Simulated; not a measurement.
# Calculations on TiAl

### A change

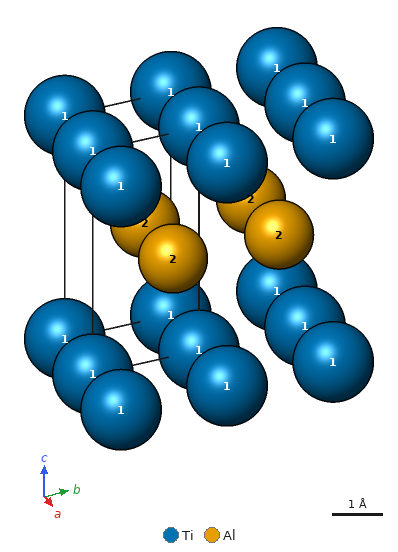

Reference structure: a symmetric starting cell of TiAl. A spheres-only model of the cell of the calculation, repeated 2 × 2 × 1 with one cell outlined, seen slightly off an axis.

These are results of DFT PBE, scalar-relativistic, plane waves, PAW, not measurements. Set-up: plane-wave cutoff 420 eV; k-point mesh 18 × 18 × 10; occupations gaussian; smearing width 0.1 eV; no spin polarisation.

Now this is done to it. The cell is strained by −4.1 % along c and −1.1 % across it (volume −6.1 %) and atoms are displaced by 0.06 Å relative to the cell: Al2 0.06 Å along −c, Ti1 0.06 Å along +c. No relaxation follows. The starting cell wasn't computed here and needn't be at equilibrium, so the pressure needn't be due to the change alone.

The input:
```yaml
crystal:
  lattice:
    - [2.836869253, 0.0, 0.0]
    - [-1.4184346265, 2.4568008403, 0.0]
    - [0.0, 0.0, 4.4881528302]
  atoms:
    - { symbol: Ti, position: [0.0, 0.0, 0.0128257665] }
    - { symbol: Al, position: [0.33333333, 0.66666667, 0.4871742335] }
basis:
  ecutwfc: 420
kpoints:
  mp_grid: { grid: [18, 18, 10] }
hamiltonian:
  xc: pbe
scf:
  occupations: { method: gaussian, width: 0.1 }
output:
  forces: true
  stress: true
  eigenvalues: true
  write_density: true
  write_potential: true
  elf: true
  volumetric_format: npy
```

Launched with:
```bash
dft run input.yaml --threads 1 --pin off --max-ram 1331MiB --backend cpu --events-out ev --progress --plain --runs-dir out
```

**Predict the response.**

Some distances before and after: Al–Ti 2.866 → 2.686 to 2.872 Å, Ti–Ti 2.867 → 2.837 Å, Al–Al 2.867 → 2.837 Å. The space group (tolerance 0.01 Å) goes from P-6m2 (No. 187) to P3m1 (No. 156). The pressure is 9.1 GPa (not all of it need come from the change, since the unchanged cell can be under pressure at this level too). The principal stresses (compression positive) are 12.6 GPa along c and 7.4 GPa across it. The largest forces, 1.1 eV/Å, act on Ti1 and Al2; on Al2 it points along +c. The forces point straight back along the displacements (cosine −1.00).

The changed structure in the same view:

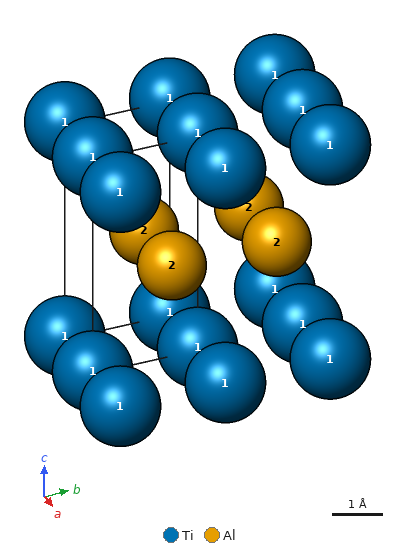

### A change

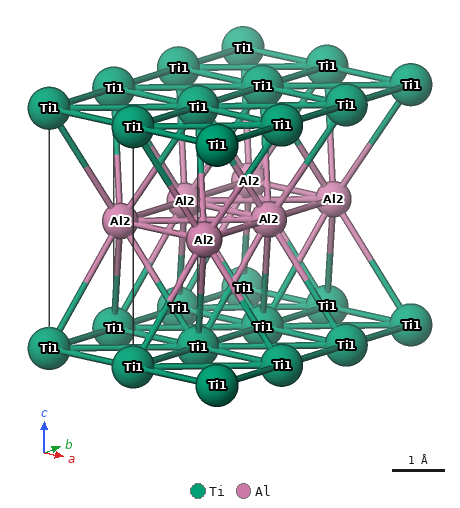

Reference structure: a symmetric starting cell of TiAl. Style: ball-and-stick. Shown: the cell of the calculation, repeated 2 × 3 × 1 with one cell outlined, from a free direction.

Theory: DFT PBE, scalar-relativistic, plane waves, PAW. (plane-wave cutoff 420 eV; k-point mesh 18 × 18 × 10; occupations gaussian; smearing width 0.1 eV; no spin polarisation)

Change: The cell is strained by −1.6 % along c and −3.1 % across it (volume −7.6 %), the atoms keeping their fractional coordinates. No relaxation follows. The starting cell wasn't computed here and needn't be at equilibrium, so the pressure needn't be due to the change alone.

Q: What is the effect?

A: The pressure is 9.8 GPa (not all of it need come from the change, since the unchanged cell can be under pressure at this level too). The principal stresses (compression positive) are 8.0 GPa along c and 10.7 GPa across it. All forces vanish by symmetry. Some distances before and after: Al–Al 2.867 → 2.779 Å, Ti–Ti 2.867 → 2.779 Å, Al–Ti 2.866 → 2.806 Å. The space group stays P-6m2 (No. 187).

The changed structure in the same view:

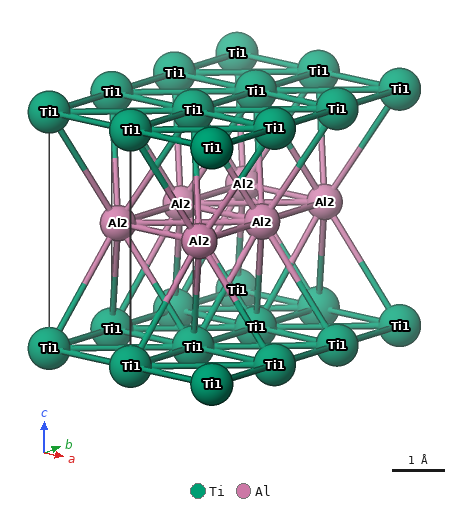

### Distortion

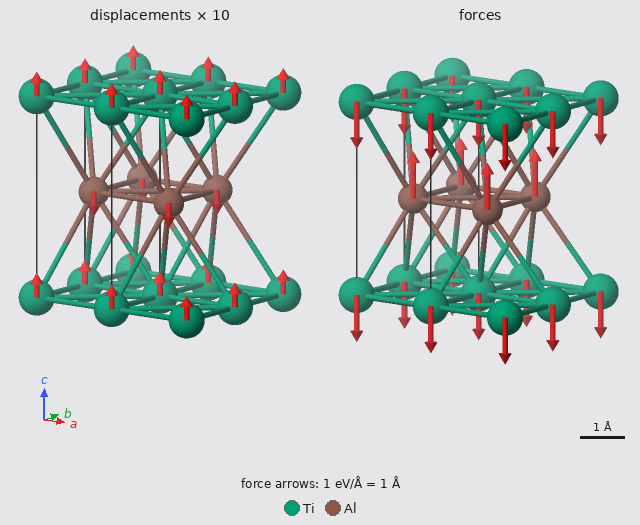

Left: a symmetric starting cell of TiAl, with red arrows for the displacements applied to it (without the part that the change of the cell carries along). Right: the displaced structure with the computed forces. Besides, the cell is strained by −4.1 % along c and −1.1 % across it (volume −6.1 %). A ball-and-stick model of the cell of the calculation, repeated 2 × 2 × 1 with one cell outlined, seen slightly off an axis.

Level of theory: DFT PBE, scalar-relativistic, plane waves, PAW. Settings: plane-wave cutoff 420 eV; k-point mesh 18 × 18 × 10; occupations gaussian; smearing width 0.1 eV; no spin polarisation.

### Where do the forces point?

Atoms are displaced by 0.06 Å relative to the cell: Al 0.06 Å along −c, Ti 0.06 Å along +c. No relaxation follows. The starting cell wasn't computed here and needn't be at equilibrium, so the pressure needn't be due to the change alone. The pressure is 9.1 GPa (not all of it need come from the change, since the unchanged cell can be under pressure at this level too). The principal stresses (compression positive) are 12.6 GPa along c and 7.4 GPa across it. The largest forces, 1.1 eV/Å, act on Ti and Al; on the Al atom it points along +c. The forces point straight back along the displacements (cosine −1.00). Some distances before and after: Al–Ti 2.866 → 2.686 to 2.872 Å, Ti–Ti 2.867 → 2.837 Å, Al–Al 2.867 → 2.837 Å. The space group (tolerance 0.01 Å) goes from P-6m2 (No. 187) to P3m1 (No. 156).

### Distortion

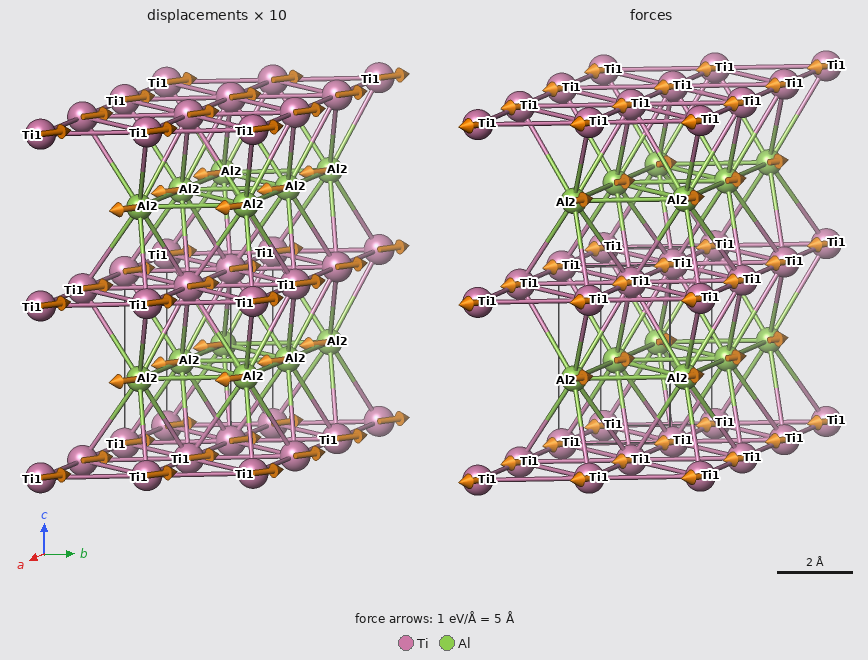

Left: a symmetric starting cell of TiAl, with orange arrows for the displacements applied to it (without the part that the change of the cell carries along). Right: the displaced structure with the computed forces. Besides, the cell is strained by +8.0 % along [1 1 0], +3.5 % along c, +3.4 % along [1 −1 0] (volume +15.5 %). The picture is a ball-and-stick view of the cell of the calculation, repeated 3 × 2 × 2 with one cell outlined, seen slightly off an axis.

All numbers below come from an electronic-structure code, DFT PBE, scalar-relativistic, plane waves, PAW. Settings: plane-wave cutoff 420 eV; k-point mesh 18 × 18 × 10; occupations gaussian; smearing width 0.1 eV; no spin polarisation.

> Where do the forces point?

Atoms are displaced by 0.10 Å relative to the cell: Al2 0.10 Å along [1 −1 0], Ti1 0.10 Å along [−1 1 0]. No relaxation follows. The starting cell wasn't computed here and needn't be at equilibrium, so the pressure needn't be due to the change alone. The pressure is −11.3 GPa (not all of it need come from the change, since the unchanged cell can be under pressure at this level too). The principal stresses (compression positive) are −10.5 GPa along [1 1 0] and −11.6 GPa across it. The largest forces, 0.13 eV/Å, act on Ti1 and Al2; on Ti1 it points along [1 −1 0]. The forces point straight back along the displacements (cosine −1.00). Among the bonded contacts that change: Ti–Ti 2.867 → 2.998 to 3.096 Å, Al–Al 2.867 → 2.998 to 3.096 Å, Al–Ti 2.866 → 2.945 to 3.088 Å. The space group (tolerance 0.01 Å) goes from P-6m2 (No. 187) to Amm2 (No. 38).

Timing: 3 timed runs behind this (PBE single point; inputs of 2 atoms) took 12 to 42 s of wall time each, on one thread (processor not recorded). The program was a development build.
